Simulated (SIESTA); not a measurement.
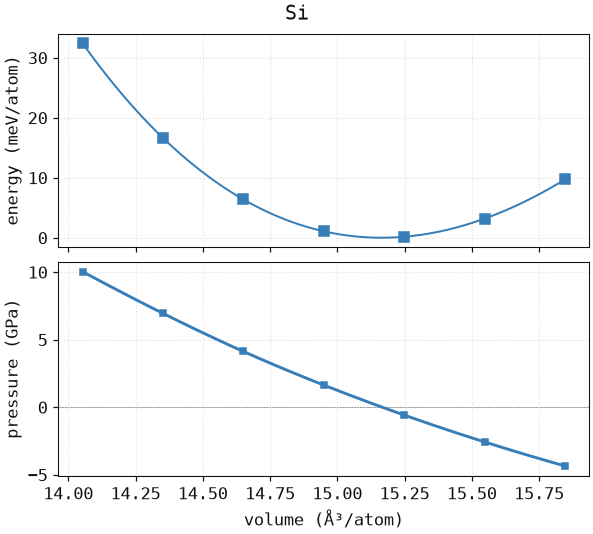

The figure shows the energy and pressure against volume for Si, space group I4_1/amd (No. 141).

Cell as given: a = 3.607 Å, b = 3.607 Å, c = 3.607 Å, α = 97.80°, β = 97.80°, γ = 136.76°; 2 atoms.

Method: DFT in numerical atomic orbitals with pseudopotentials, no spin polarisation; energies at scaled volumes of the given cell, shape and fractions fixed, counted from the fit's minimum, third-order Birch-Murnaghan fit (SIESTA 5.4.2). Level: PBEsol.

```json
{"setting": "k mesh", "value": "11×11×11"}
{"setting": "occupations", "value": "Fermi–Dirac"}
{"setting": "smearing width", "value": "0.05 eV"}
{"setting": "potentials", "value": "PseudoDojo 0.4 standard, converted to PSML, two zetas on semicore shells"}
{"setting": "program settings", "value": "basis DZP, mesh cutoff 500 Ry"}
```

What equilibrium volume and bulk modulus follow from the curve?

A third-order Birch–Murnaghan fit gives V0 = 15.16 Å³/atom, B0 = 110 GPa and B′ = 4.8.

Read off the course of the pressure.

It falls from 10.03 GPa at volume 14.053 Å³/atom to −4.36 GPa at 15.847 Å³/atom, and changes sign near 15.17 Å³/atom.

Limits of the calculation: mulliken charges mean little with such far-reaching orbitals; the atomic fractions, and in a volume scan the shape, are frozen while scaling, which makes layered, chain and framework solids too stiff.

Run time: the PBEsol equation of state behind this (2 atoms in its input) took 5 min (wall time) on one thread of Intel Xeon 6975P-C (Granite Rapids). The host was shared with other jobs, which can slow a run.
